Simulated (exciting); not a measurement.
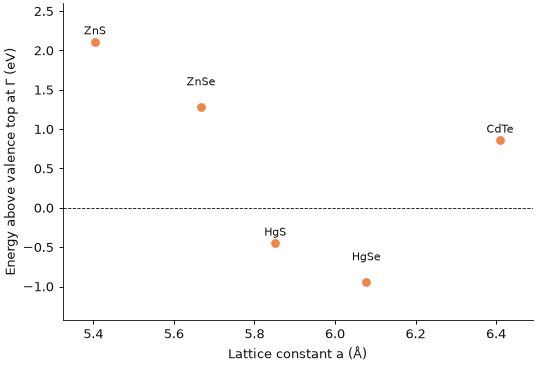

Lowest conduction level at Γ, counted from the valence-band top at Γ, for five zincblende crystals against the lattice constant, each in its database cell. A negative value at Γ means that the s-like level, then filled, lies under the p-like triplet: the bands are inverted and there is no gap. All by exciting with PBE, without spin-orbit coupling, no moments; potentials: all-electron LAPW+lo, shipped species files, valence relativity iora*.

**Does the value at Γ follow the lattice constant?**

No: there is no clear trend (correlation −0.52). More than one element changes from compound to compound, so size isn't the only cause. The lowest value is −0.94 eV (HgSe) and the highest 2.11 eV (ZnS).

| compound | a (Å) | k mesh | Γ (eV) |
| --- | --- | --- | --- |
| ZnS | 5.404 | 9×9×9 | 2.11 |
| ZnSe | 5.668 | 8×8×8 | 1.29 |
| HgS | 5.852 | 8×8×8 | −0.45 |
| HgSe | 6.078 | 8×8×8 | −0.94 |
| CdTe | 6.410 | 7×7×7 | 0.86 |

Spin-orbit coupling is left out, which matters for Hg, Te and Se. LDA, GGA and most meta-GGA functionals understate gaps. The usual form of HgS is cinnabar. Whether the bands of zincblende HgS are inverted is disputed; GW and measurements point to a positive gap. The cells aren't all at rest for this functional, so they lie at different pressures.

Timing: 5 timed runs behind this (PBE single point; inputs of 2 atoms) needed 77 s to 4.2 min of wall time each (median 2 min), on one thread of various Arm Neoverse and Intel Xeon processors. Launch command: `OMP_NUM_THREADS=1 exciting_smp`. The hosts were shared, so the times are rough.
